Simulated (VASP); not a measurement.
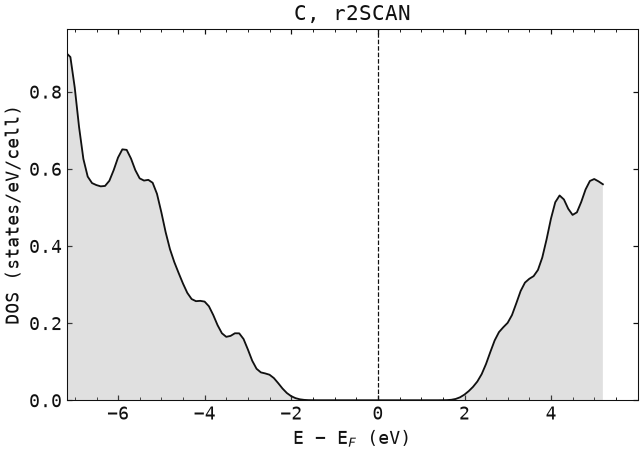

Density of states. Energies are counted from the Fermi level, put mid-gap where there is a gap. The DOS curve is built from the levels of the k mesh with Gaussians 0.55 eV wide, which also blur the band edges; ripples of that width can come from the mesh.

System: diamond-type C, space group Fd-3m, 2 atoms in the primitive cell.

```
C
1.0
     0.00000    1.77745    1.77745
     1.77745    0.00000    1.77745
     1.77745    1.77745    0.00000
C
2
Direct
  0.50000 0.50000 0.50000
  0.75000 0.75000 0.75000
```

Level of theory: r2SCAN, VASP PAW PBE potentials, release 64 (C), no spin polarisation, no spin-orbit coupling, 12×12×12 k mesh, 520 eV cutoff; code VASP.

### Is there a gap at the Fermi level, and how wide?

There is a gap; over the k points computed it is 4.34 eV (indirect; the smallest direct gap on the k mesh is 5.86 eV).

The PAW data sets were made with another functional. LDA, GGA and most meta-GGA functionals understate gaps. The cell is at 3 GPa in this functional. Diamond is metastable; the stable form of carbon is graphite. The cell was derived from a database entry in an earlier step, so it needn't be the measured one.

Cost: the r2SCAN band structure behind this (2 atoms in its input) needed 72 s (wall time) on one MPI rank of AMD EPYC 7R13 (Zen 3). Command: `mpirun -np 1 vasp_std > vasp.out`. The host was shared with other jobs.
